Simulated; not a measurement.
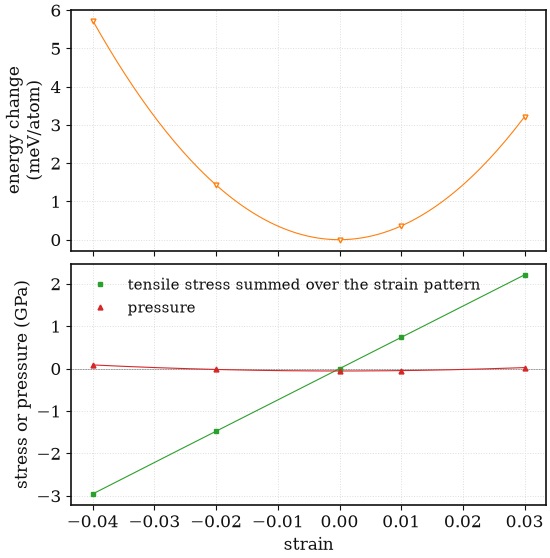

**Figure.** Energy change, tensile stress summed over the strain pattern and pressure against strain for Ti₃Si, space group Fm-3m (No. 225).

The energy rises on both sides of the starting structure, which is therefore the lowest of these points. The energy change is 5.73 meV/atom at strain −0.04 and 3.22 meV/atom at 0.03; the lowest computed point is at strain 0.00 (0.00 meV/atom). The tensile stress summed over the strain pattern rises from −2.954 GPa at strain −0.04 to 2.213 GPa at 0.03, and changes sign near 0.00. The pressure goes from 0.088 GPa at strain −0.04 to 0.025 GPa at 0.03, not monotonically, with a low of −0.055 GPa at 0.00, and changes sign near −0.02 and 0.02.

How it was computed, with an electronic-structure code: homogeneous strain of a crystal along one Voigt pattern with engineering shear, fractional coordinates fixed, by plane-wave density functional theory with PAW datasets, free energies less that of the undisturbed cell, pressure positive in compression; scalar-relativistic. Level: PBE, collinear spin.

- wave cutoff: 420 eV
- k mesh: 14×14×14
- occupations: Gaussian
- smearing width: 0.15 eV
- k shift: (0, 0, 0) (mesh steps)
- start: relaxed
- strain pattern: (0, 0, 0, 1, 0, 0) (xx yy zz yz xz xy with engineering shear)

Structure:
```xyz
4
Lattice="0.0000 3.1450 3.1450 3.1450 0.0000 3.1450 3.1450 3.1450 0.0000" Properties=species:S:1:pos:R:3 pbc="T T T"
Ti    4.7175    4.7175    4.7175
Ti    1.5725    1.5725    1.5725
Ti    0.0000    0.0000    0.0000
Si    3.1450    3.1450    3.1450
```

Keep in mind: state may not be the lowest.

Time and hardware: 5 of the runs behind this (PBE single point; inputs of 4 atoms) took 30 s to 2.1 min of wall time each (median 2 min), on one thread of Intel Xeon Platinum 8259CL (Skylake/Cascade Lake). Launch command: `dft run input.yaml --threads 1 --pin off --max-ram 2560MiB --backend cpu --events-out ev --progress --plain --runs-dir out`. The hosts were shared, and the program was a development build.
